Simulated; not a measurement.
```cif
data_structure
_symmetry_space_group_name_H-M 'P 1'
_symmetry_Int_Tables_number 1
_cell_length_a 3.3153
_cell_length_b 3.3172
_cell_length_c 4.6265
_cell_angle_alpha 90.000
_cell_angle_beta 90.093
_cell_angle_gamma 120.019
_cell_volume 44.05
loop_
_atom_site_label
_atom_site_type_symbol
_atom_site_fract_x
_atom_site_fract_y
_atom_site_fract_z
_atom_site_occupancy
Mn1 Mn 0.00000 0.00000 0.00000 1
H1 H 0.33158 0.66579 0.44064 1
H2 H 0.66288 0.33144 0.55888 1
O1 O 0.33272 0.66636 0.23161 1
O2 O 0.66502 0.33251 0.76798 1
```

Space group Cm; the calculation finds a residual pressure of about 6 GPa at this fixed cell; spin-polarised. Effective Hubbard U: 3.9 eV on Mn d. The cell comes from a database of computed structures, not from a measurement.

Method: DFT PBE+U, scalar-relativistic, plane waves, PAW.

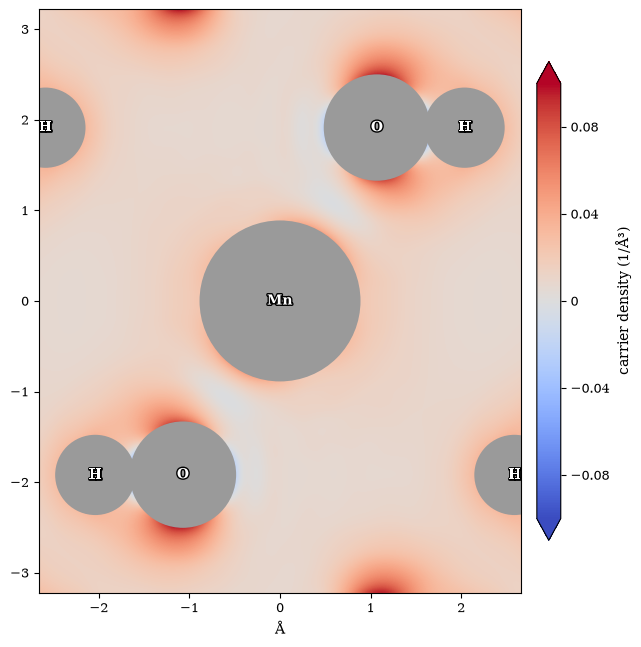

MnH₂O₂. Where the hole sits when 0.2 electron is taken from the 5-atom cell of the calculation (uniform compensating background, atoms fixed); the change of density for each carrier, counted positive where the carrier is: a map on the (110) plane of the conventional cell, with grey discs over the atomic cores. Cores are masked to 0.9 Å (Mn), 0.4 Å (H) and 0.6 Å (O).

Core electrons are frozen (PAW), so the fields are smoothed inside the atomic spheres.

**Describe the change of density.**

Summed over atomic cells sized by the Bader volumes, the hole divides as O about 60 %, Mn about 30 % and H little; these cells fill 25 % (Mn), 10 % (H) and 65 % (O) of the volume, so no element is strongly preferred.
- Over the whole cell, outside the cores, it is densest at the edge of the masked core of O.
- The counter-flow of charge adds up to under 0.1 e for each carrier.
- These are shares of the net change, screening included; the states that take the carrier can be more concentrated.
- The cell's moment goes from 5.00 to 4.80 μB.

Time and hardware: of two timed runs behind this (inputs of 5 atoms), the shorter took 97 s of wall time and the longer 1.7 min, on 2 threads of Arm Neoverse N1. Launch command: `dft run input.yaml --threads 2 --pin off --max-ram 4096MiB --backend cpu --events-out ev --progress --plain --runs-dir out`. The hosts were shared, so the times are rough. The program was a development build.
